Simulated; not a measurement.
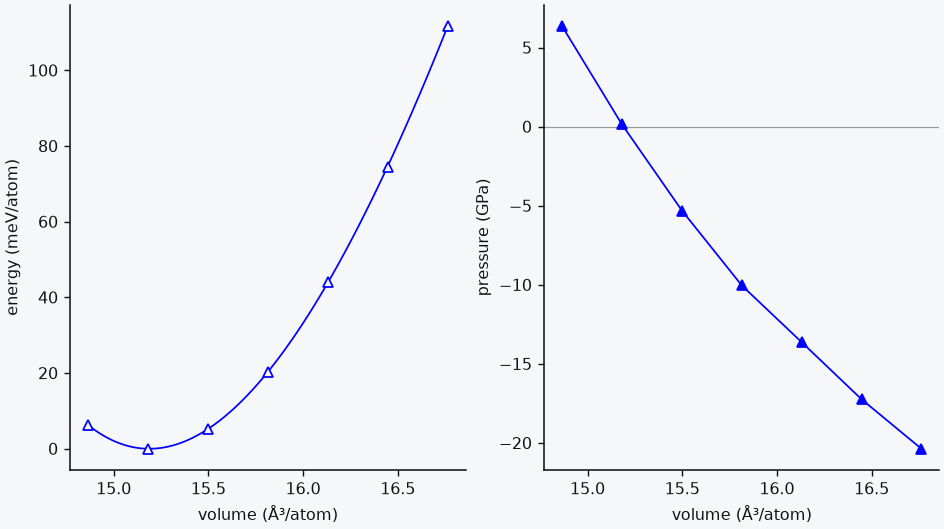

Caption: Energy and pressure against volume for Pt, space group P6_3/mmc (No. 194).

A third-order Birch–Murnaghan fit gives V0 = 15.19 Å³/atom, B0 = 278 GPa and B′ = 6.2. The energy is 6 meV/atom at volume 14.87 Å³/atom and 112 meV/atom at 16.76 Å³/atom; the lowest computed point is at volume 15.18 Å³/atom (0 meV/atom). The pressure falls from 6.36 GPa at volume 14.87 Å³/atom to −20.37 GPa at 16.76 Å³/atom, and changes sign near 15.19 Å³/atom.

Method: plane-wave DFT, no spin polarisation; energies at scaled volumes of the given cell, shape and fractions fixed, counted from the fit's minimum, third-order Birch-Murnaghan fit. Level: PBE0.

- k mesh: 6×6×4
- occupations: Fermi–Dirac
- smearing width: 0.05 eV
- potentials: built-in PAW
- wave cutoff: 420 eV
- density cutoff: 1680 eV

Cell as given: a = 2.761 Å, b = 2.761 Å, c = 4.792 Å, α = 90.00°, β = 90.00°, γ = 120.00°; 2 atoms.

Keep in mind: coarse k mesh; spin-orbit coupling left out, heavy elements; the atomic fractions, and in a volume scan the shape, are frozen while scaling, which makes layered, chain and framework solids too stiff.

A run of the PBE0 equation of state behind this (2 atoms in its input) needed 9.5 min of wall time on 2 threads of Intel Xeon at 2.5 GHz (Skylake/Cascade Lake). The host was shared with other jobs. The program was a development build.
